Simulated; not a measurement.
Read the following structure.

```
CELL_PARAMETERS angstrom
4.58645 0.00000 0.00000
-2.29323 3.97198 0.00000
0.00000 0.00000 10.90077
ATOMIC_POSITIONS crystal
La 0.00000 0.00000 0.00000
Te 0.33333 0.66667 0.16667
La 0.66667 0.33333 0.33333
Te 0.00000 0.00000 0.50000
La 0.33333 0.66667 0.66667
Te 0.66667 0.33333 0.83333
```

What crystal do these data define?

Answer. Its composition is LaTe. The structure has R-3m (No. 166) symmetry and a rhombohedral (trigonal R) lattice. In the cell are 3 La, 3 Te, which makes 3 formula units. The polyhedra are LaTe6 octahedra; they share corners and edges. La is coordinated by six Te in an octahedral arrangement at 3.21 Å. Around each Te lie six La in an octahedral arrangement at 3.21 Å. The bonds build a three-dimensional framework.

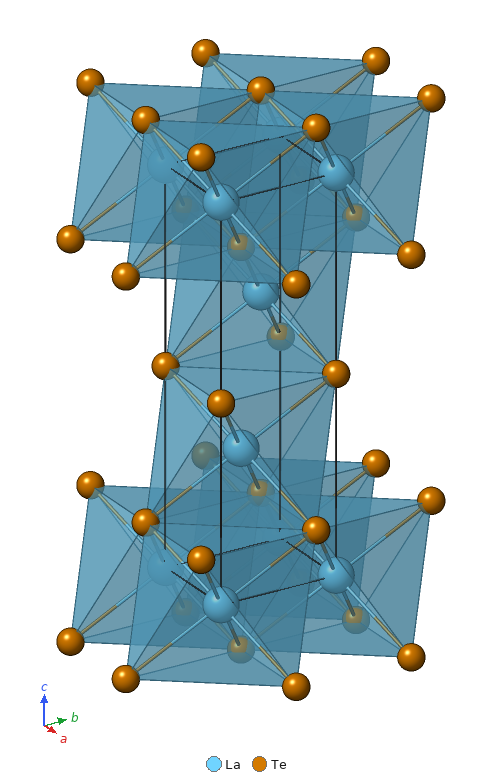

Polyhedral representation of a periodic structure, projected slightly off an axis. The conventional unit cell is drawn as a box. Some neighbours outside the box are added. Colours: lanthanum blue, tellurium orange.

Provenance: a structure as deposited in the Crystallography Open Database. The cell was then strained or its atoms displaced on purpose. It was run through an electronic-structure code as a DFT input.

Timing: the run behind this (2 atoms in its input) took 8.8 s on one thread of Arm Neoverse V2, with a peak memory of 0.48 GiB. The command was `dft run input.yaml --threads 1 --pin off --max-ram 3072MiB --backend cpu --events-out ev --progress --plain --runs-dir out`. The host was shared, so the time is rough. The program was a development build.
